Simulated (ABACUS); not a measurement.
**Electronic-structure run of MnS (part 3 of 3)**

Continued. System: MnS (4 atoms in the cell). Method: Kohn-Sham DFT of a periodic cell, PBEsol, SPMS ONCV 1.0 PBE, spin-polarised (ABACUS 3.10.1); cutoff 1319.75 eV, 6×6×3 k-mesh, fermi-dirac of 0.05 eV, collinear spins. The structure derives from a Materials Project entry.

Geometry of the input (Å; fractional positions):
```
3.9536  0.0000  0.0000
-1.9768  3.4239  0.0000
0.0000  0.0000  6.3425
Mn 0.6667  0.3333  0.4988
Mn 0.3333  0.6667  0.9988
S  0.3333  0.6667  0.6262
S  0.6667  0.3333  0.1262
```

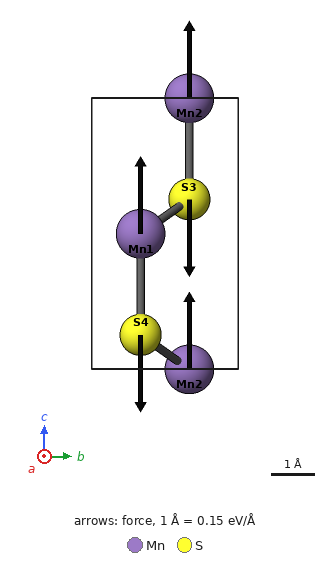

Fig. 1: Forces on the atoms as black arrows (ball-and-stick view of the cell of the calculation, along the a axis; atoms are numbered from 1 in the order of the input). The largest act on Mn1, Mn2 (0.27 eV/Å); S3, S4 (0.27 eV/Å). The geometry is not a stationary point of this energy.

**Results in brief**

| quantity | value |
| --- | --- |
| outcome | converged |
| space group (tolerance 0.01 Å) | P6₃mc (186) |
| electrons treated | 42 |
| free energy | −6343.4124 eV |
| Fermi energy | 7.839 eV |
| gap on the k-point mesh | none (metallic) |
| net moment of the cell | 9.82 μB |
| integrated absolute moment | 9.82 μB |
| pressure | −0.36 GPa |
| largest force (length of the vector) | 0.273 eV/Å |

Hardware: 4 MPI ranks of Intel Xeon Platinum 8488C (Sapphire Rapids). The host was shared with other jobs.
